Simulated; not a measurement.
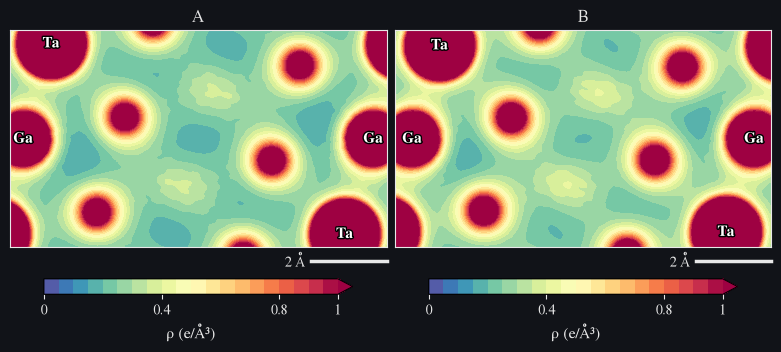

TaGa3. The valence pseudo-density of two cells that differ in size, on the (111) plane of each (indices in the axes of the calculation cell), at one length scale and on one colour scale; one has 13.5 and the other 14.5 Å³ an atom.

Space group I4/mmm.

Computed with DFT PBEsol, scalar-relativistic, plane waves, PAW.

Core electrons are frozen (PAW), and the valence fields are smoothed inside the atomic spheres.

The larger cell:

```cif
data_structure
_symmetry_space_group_name_H-M 'P 1'
_symmetry_Int_Tables_number 1
_cell_length_a 4.9680
_cell_length_b 4.9680
_cell_length_c 4.9680
_cell_angle_alpha 136.245
_cell_angle_beta 136.245
_cell_angle_gamma 63.601
_cell_volume 57.88
loop_
_atom_site_label
_atom_site_type_symbol
_atom_site_fract_x
_atom_site_fract_y
_atom_site_fract_z
_atom_site_occupancy
Ta1 Ta 0.00000 0.00000 0.00000 1
Ga1 Ga 0.50000 0.50000 0.00000 1
Ga2 Ga 0.75000 0.25000 0.50000 1
Ga3 Ga 0.25000 0.75000 0.50000 1
```

The smaller cell: a = 4.855 Å, b = 4.855 Å, c = 4.855 Å, α = 136.16°, β = 136.16°, γ = 63.73°.

Q: Which panel shows the smaller cell, and what does the compression change?

A: Panel B is the smaller cell, by 6 % in volume. From the larger cell to the smaller, the shortest Ta–Ga contact goes from 2.62 to 2.56 Å, and the density at its midpoint from 0.38 to 0.41 e/Å³; the pressure goes from 10 to 24 GPa.

Time and hardware: of two timed runs behind this (PBEsol fixed-volume relaxation; inputs of 4 atoms), the shorter took 1.9 min of wall time and the longer 2 min, on one thread of Arm Neoverse V2. Launch command: `dft run input.yaml --threads 1 --pin off --max-ram 2560MiB --backend cpu --events-out ev --progress --plain --runs-dir out`. The hosts were shared, and the program was a development build.
